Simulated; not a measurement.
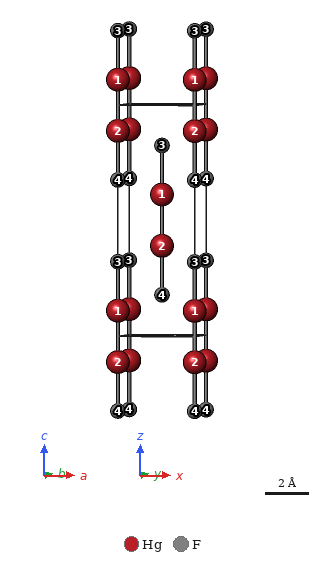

Energy scan for a crystal of HgF (I4/mmm), in which F3 (one in each cell of 4 atoms) is moved over the plane of the Cartesian directions x and z, all else fixed. The picture shows the reference cell. Style: ball-and-stick. Shown: the conventional cell (2 times the calculation's cell), nearly along the normal of the scanned plane. Lengths and directions refer to the drawn axes.

All numbers below come from DFT PBEsol, scalar-relativistic, plane waves, PAW. Set-up: plane-wave cutoff 420 eV; k-point mesh 10 × 10 × 10; occupations gaussian; smearing width 0.05 eV; no spin polarisation. Energies (free energies at the smearing named) are counted from the cell as listed in its source, which wasn't relaxed.

```
CELL_PARAMETERS angstrom
-1.83000 1.83000 5.45000
1.83000 -1.83000 5.45000
1.83000 1.83000 -5.45000
ATOMIC_POSITIONS crystal
Hg 0.11100 0.11100 0.00000
Hg 0.88900 0.88900 0.00000
F 0.32300 0.32300 0.00000
F 0.67700 0.67700 0.00000
```

> Give the energy at each point on a grid with rows −0.30, −0.15, 0.00, 0.15, 0.30 and columns −0.30, −0.15, 0.00, 0.15, 0.30 (displacement along x (Å); displacement along z (Å)).

Rows: displacement along x (Å); columns: displacement along z (Å); values in meV/cell.

```csv
,−0.30,−0.15,0.00,0.15,0.30
−0.30,48,−10,70,207,362
−0.15,10,−61,17,155,311
0.00,−2,−78,0,138,295
0.15,10,−61,17,155,311
0.30,48,−10,70,207,362
```

In pairs of (displacement along x (Å); displacement along z (Å)): the lowest computed point lies at (0.00, −0.15) (−78 meV/cell), the highest at (−0.30, 0.30), (0.30, 0.30) (362 meV/cell).  Over the ranges scanned the energy rises more along the second axis, the displacement along z.

As a map, interpolated between the computed points (dots):

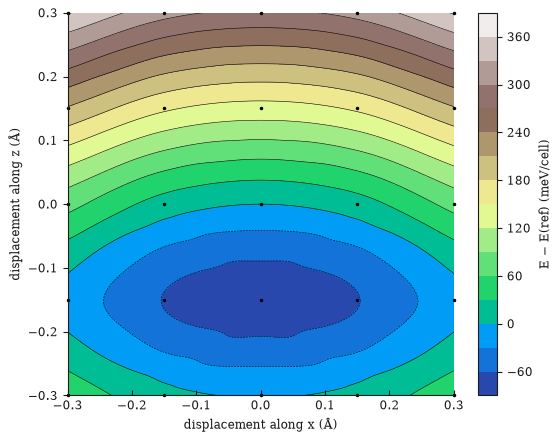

Timing: 15 of the runs behind this (PBEsol single point; inputs of 4 atoms) took 15 to 79 s of wall time each (median 46 s), on one thread of Arm Neoverse V2. Launch command: `dft run input.yaml --threads 1 --pin off --max-ram 2560MiB --backend cpu --events-out ev --progress --plain --runs-dir out`. The hosts were shared, and the program was a development build.
